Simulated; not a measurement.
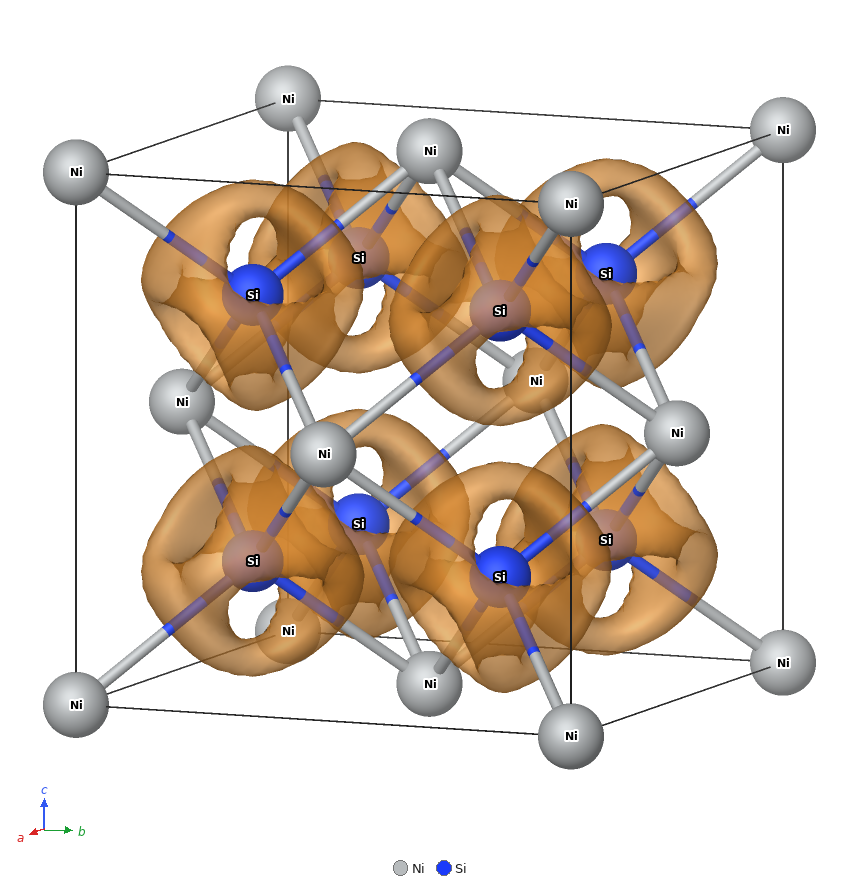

Si2Ni. Isosurface of the electron localisation function at 0.65 (orange), seen slightly off an axis. Only the valence region is drawn (cores and ρ < 0.01 e/Å³ removed). Sticks mark near contacts.

Space group Fm-3m; the program warned that a starting moment wasn't kept; spin-polarised, but the moments vanished.

Method: Kohn-Sham DFT of a periodic cell, RPBE, built-in PAW.

Core electrons are frozen (PAW), and the valence fields are smoothed inside the atomic spheres.

```
Ni Si
1.0
     5.48469    0.00000    0.00000
     0.00000    5.48469    0.00000
     0.00000    0.00000    5.48469
Ni Si
4 8
Direct
  0.00000 0.00000 0.00000
  0.50000 0.50000 0.00000
  0.50000 0.00000 0.50000
  0.00000 0.50000 0.50000
  0.75000 0.25000 0.25000
  0.25000 0.75000 0.25000
  0.25000 0.25000 0.75000
  0.75000 0.75000 0.75000
  0.25000 0.25000 0.25000
  0.75000 0.75000 0.25000
  0.75000 0.25000 0.75000
  0.25000 0.75000 0.75000
```

**Describe the localisation domains.**

At this value the surface marks out eight regions wrapped around Si (the valence shell of each), counted in one cell of 12 atoms. Regions shared between cells count once. Profiles from the grid: Si–Ni (2.37 Å): the ELF peaks at about 0.80 in the valence shell of Si, 0.9 Å from its nucleus, and is about 0.55 at the midpoint.

The RPBE cell relaxation behind this (3 atoms in its input) took 11 s on 2 threads of Arm Neoverse V1, with a peak memory of 0.35 GiB. The command was `dft run input.yaml --threads 2 --pin off --max-ram 5632MiB --backend cpu --events-out ev --progress --plain --runs-dir out`. The host was shared, and the program was a development build.
